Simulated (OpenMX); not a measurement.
## TiAl3: 7 runs along one coordinate

System: TiAl3 (I4/mmm, 4 atoms in the cell).
Method: Kohn-Sham DFT of a periodic cell, PBE, OpenMX 2013 PBE set, no spin polarisation (OpenMX 3.8.5).

The 7 runs differ only in the geometry, by an even scaling of the cell at fixed fractional positions. The structure derives from a Materials Project entry.

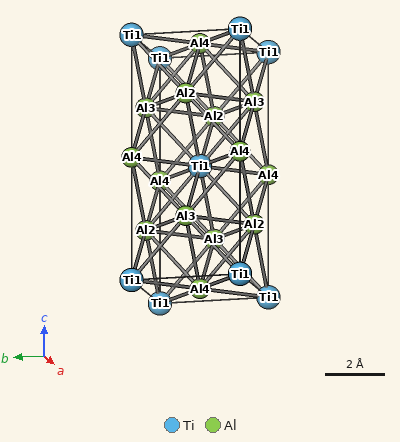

Figure 1. The structure of run 4 (ball-and-stick view of the cell 2 times as large as that of the calculation, set on its symmetry axes, seen at an oblique angle; atoms are numbered from 1 in the order of the input).

### Input of run 4
```
System.CurrrentDirectory             ./
System.Name                          TiAl3
DATA.PATH                            ./DFT_DATA13
level.of.stdout                      1
level.of.fileout                     1
Species.Number                       2
<Definition.of.Atomic.Species
  Ti  Ti7.0-s3p2d2           Ti_PBE13
  Al  Al7.0-s2p2d1           Al_PBE13
Definition.of.Atomic.Species>

Atoms.Number                         4
Atoms.SpeciesAndCoordinates.Unit     FRAC
<Atoms.SpeciesAndCoordinates
    1  Ti    0.0000000000    0.0000000000    0.0000000000   6.000  6.000
    2  Al    0.2500000000    0.7500000000    0.5000000000   1.500  1.500
    3  Al    0.7500000000    0.2500000000    0.5000000000   1.500  1.500
    4  Al    0.5000000000    0.5000000000    0.0000000000   1.500  1.500
Atoms.SpeciesAndCoordinates>

Atoms.UnitVectors.Unit               Ang
<Atoms.UnitVectors
    -1.9111067713    1.9111067713    4.2806687947
     1.9111067713   -1.9111067713    4.2806687947
     1.9111067713    1.9111067713   -4.2806687947
Atoms.UnitVectors>

scf.XcType                           GGA-PBE
scf.SpinPolarization                 off
scf.ElectronicTemperature            580.226
scf.energycutoff                     400.0
scf.maxIter                          100
scf.EigenvalueSolver                 band
scf.Kgrid                            11 11 11
scf.Mixing.Type                      rmm-diisk
scf.Init.Mixing.Weight               0.05
scf.Min.Mixing.Weight                0.001
scf.Max.Mixing.Weight                0.3
scf.Mixing.History                   25
scf.Mixing.StartPulay                8
scf.criterion                        1.0e-8
scf.stress.tensor                    on
MD.Type                              nomd
```

Command:
```bash
openmx TiAl3.dat -nt 1 > TiAl3.std
```

Lattice vectors (Å) and fractional positions of run 4:
```
  -1.911107    1.911107    4.280669
   1.911107   -1.911107    4.280669
   1.911107    1.911107   -4.280669
Ti  0.000000  0.000000  0.000000
Al  0.250000  0.750000  0.500000
Al  0.750000  0.250000  0.500000
Al  0.500000  0.500000  0.000000
```

Run 3 has the same physical settings and fractional positions; its lattice vectors (Å) are:
```
  -1.898280    1.898280    4.251939
   1.898280   -1.898280    4.251939
   1.898280    1.898280   -4.251939
```

### Results, with one run withheld

| run | volume per atom (Å³) | free energy per atom, from the lowest run given (meV) |
| --- | --- | --- |
| 1 | 14.696 | 32.19 |
| 2 | 15.009 | 16.64 |
| 3 | 15.322 | ? |
| 4 | 15.634 | 1.05 |
| 5 | 15.947 | 0.00 |
| 6 | 16.260 | 2.89 |
| 7 | 16.572 | 9.38 |

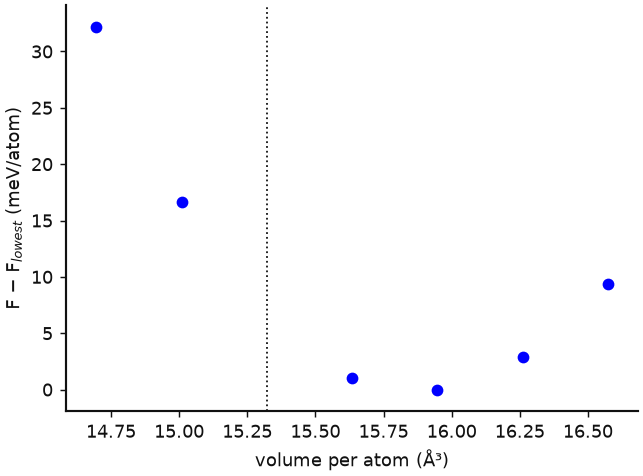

Figure 2. Free energy per atom of the runs given; the dotted line marks run 3.

Fit the runs given and predict run 3.

A cubic polynomial in V^(−2/3) (the Birch–Murnaghan form), fitted to the 6 runs given, misses them by at most 0.01 meV per atom. With x = V^(−2/3) − 0.15974 Å⁻², it reads F = 0.76707 + 1294.2 x + 4.6706e+05 x² − 27944 x³ (meV per atom). At run 3 it gives 6.43 meV per atom, and the run itself gives 6.45. The fit has its minimum at 15.869 Å³ per atom, where V d²F/dV² gives 105 GPa. Cell shape and fractional positions are held, so this is the stiffness under even scaling; the relaxed bulk modulus wasn't computed.

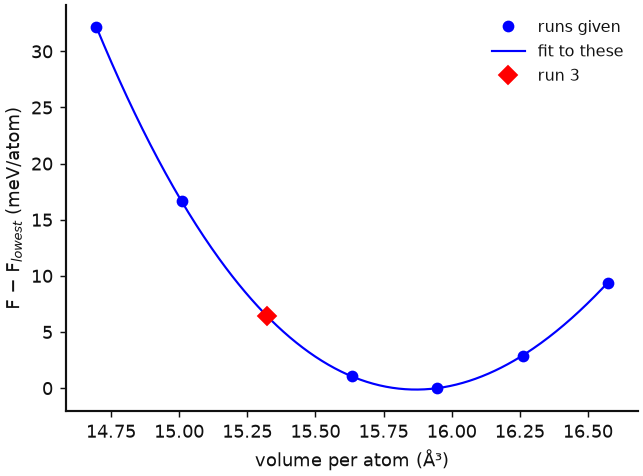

Figure 3. The fit and the withheld run.

### Some lines of the output (run 3)
```
[...]
  Cell_Volume =    413.584356569885 (Bohr^3)
        Total energy (Hartree) at MD = 1
   kloop=0
   kloop=1
   kloop=665
```

Notes: With a small basis of atomic orbitals these values can differ much from converged plane-wave results.

Cost: 7 timed runs behind this (PBE single point; inputs of 4 atoms) needed 3.1 to 4.8 min of wall time each (median 3.4 min), on one thread of AMD EPYC 7R43 (Zen 3). The hosts were shared, so the times are rough.
